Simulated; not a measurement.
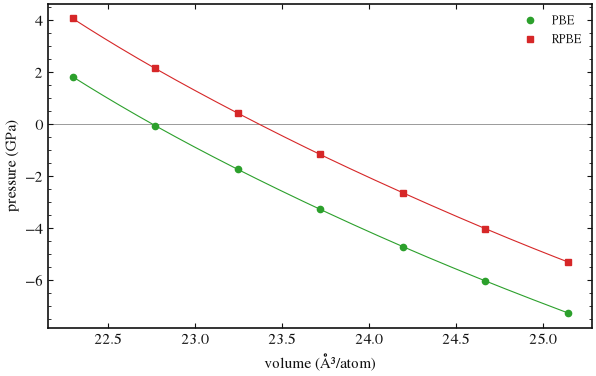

Caption: Pressure against volume, with one curve for each functional, for Zr (space group Im-3m).

Settings that differ: PBE: density cutoff 3590 eV, wave cutoff 898 eV, potentials PseudoDojo standard; RPBE: density cutoff 1680 eV, wave cutoff 420 eV, potentials built-in PAW.

The fitted equilibrium volumes, smallest first, are PBE 22.757, RPBE 23.368 Å³/atom. The fitted bulk moduli, smallest first, are RPBE 80.1, PBE 84.3 GPa. For PBE, the pressure falls from 1.82 GPa at volume 22.30 Å³/atom to −7.26 GPa at 25.14 Å³/atom, and changes sign near 22.76 Å³/atom. For RPBE, the pressure falls from 4.06 GPa at volume 22.30 Å³/atom to −5.30 GPa at 25.14 Å³/atom, and changes sign near 23.37 Å³/atom.

How it was computed, with an electronic-structure code: plane-wave DFT, no spin polarisation; energies at scaled volumes of the given cell, shape and fractions fixed, counted from the fit's minimum, third-order Birch-Murnaghan fit. All runs: no spin polarisation.

| setting | value |
| --- | --- |
| k mesh | 10×10×10 |
| occupations | Fermi–Dirac |
| smearing width | 0.05 eV |

Keep in mind: the functional was run on potentials made for another functional (RPBE).

Wall times: RPBE single point (7 runs), 0.47 to 0.61 s each; PBE single point (7 runs), 0.77 to 1.1 s each; RPBE equation of state, 3.6 s; PBE equation of state, 6.2 s. They ran on 2 threads of Arm Neoverse V2. Each time covers all that its run computed. The hosts were shared with other jobs. The program was a development build.
